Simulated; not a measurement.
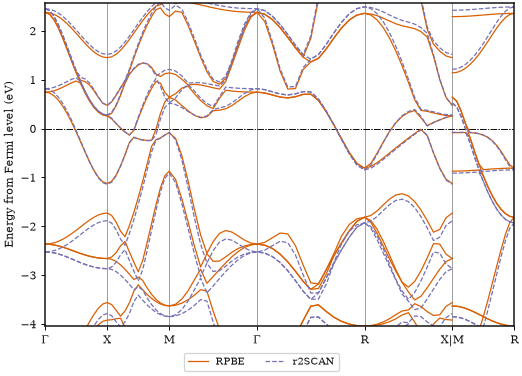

Band structures of CsCl-type TiRh, space group Pm-3m, 2 atoms in the cell (cubic a = 3.115 Å), by two methods on the same cell. Each is counted from its own Fermi level.

Question: How do the methods compare?

Answer: Both give a metal. Levels within 1 eV of the Fermi level in either run differ by 0.04 eV on average and by 0.12 eV at most (between X and M). Filled levels 1 to 5 eV under it lie 0.21 eV deeper on average in r2SCAN than in RPBE.

Settings. RPBE: built-in PAW, no spin polarisation, no spin-orbit coupling, 9×9×9 k mesh, 420 eV cutoff, Fermi-Dirac smearing of 0.05 eV. r2SCAN: built-in PAW, no spin polarisation, no spin-orbit coupling, 9×9×9 k mesh, 500 eV cutoff, Fermi-Dirac smearing of 0.05 eV.

Bands are joined in order of energy. The cell is at 3 GPa in RPBE and −5 GPa in r2SCAN. The PAW data sets were made with another functional. The cell comes from a database of computed structures, and whether it is the stable form of this composition wasn't checked.

Wall times with 2 atoms in the input: RPBE band structure, 2.3 s on 2 threads of Arm Neoverse N1; r2SCAN band structure, 2.8 s on 2 threads of Arm Neoverse V2. This isn't a like-for-like benchmark. The hosts were shared, and the program was a development build.
